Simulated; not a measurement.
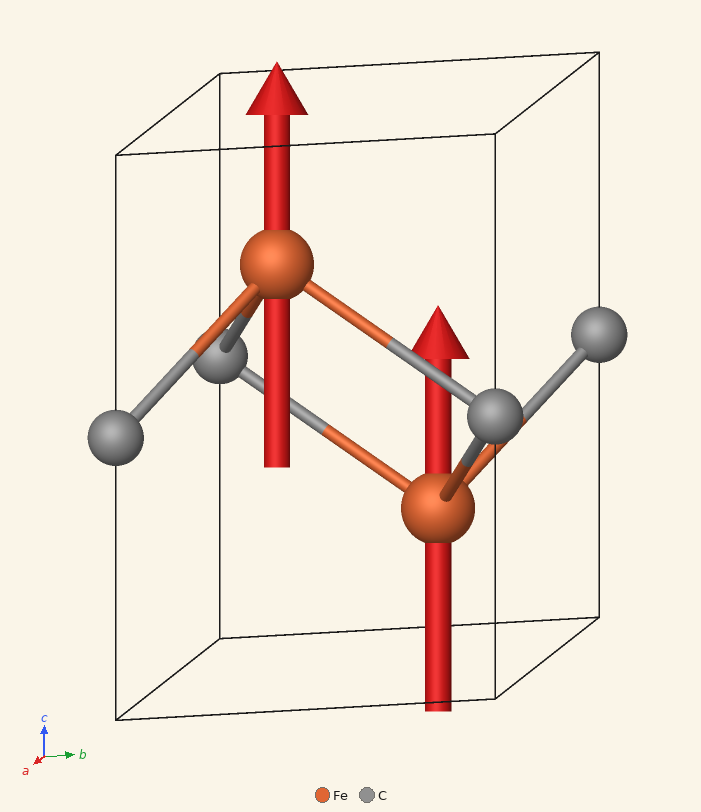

The figure gives a ball-and-stick picture of the atoms, viewed slightly off an axis. The simulation cell is drawn as a box. Arrows are the site magnetic moments above 0.25 μB (those induced on non-metal atoms are left out); longer means larger, and red and blue are up and down (without spin-orbit coupling the axis itself is arbitrary).

This is the state reached for Fe2C. The calculation used DFT PBE, scalar-relativistic, plane waves, PAW, with plane-wave cutoff 420 eV, Brillouin-zone sampling on an 18×18×10 mesh, Gaussian smearing of 0.1 eV, collinear spins.

> How are the moments ordered?

Ferromagnetic (within this cell). Site moments: 2 Fe +1.7 μB. The net spin moment of the whole cell is 3.5 μB.

The initial geometry was a structure listed in the Materials Project, with elements exchanged, so it need not be a known form of the compound. Atoms and cell were optimised with DFT PBE, scalar-relativistic, plane waves, PAW.

Run time: the PBE cell relaxation behind this (3 atoms in its input) needed 99 s on one thread (processor not recorded). The program was a development build.
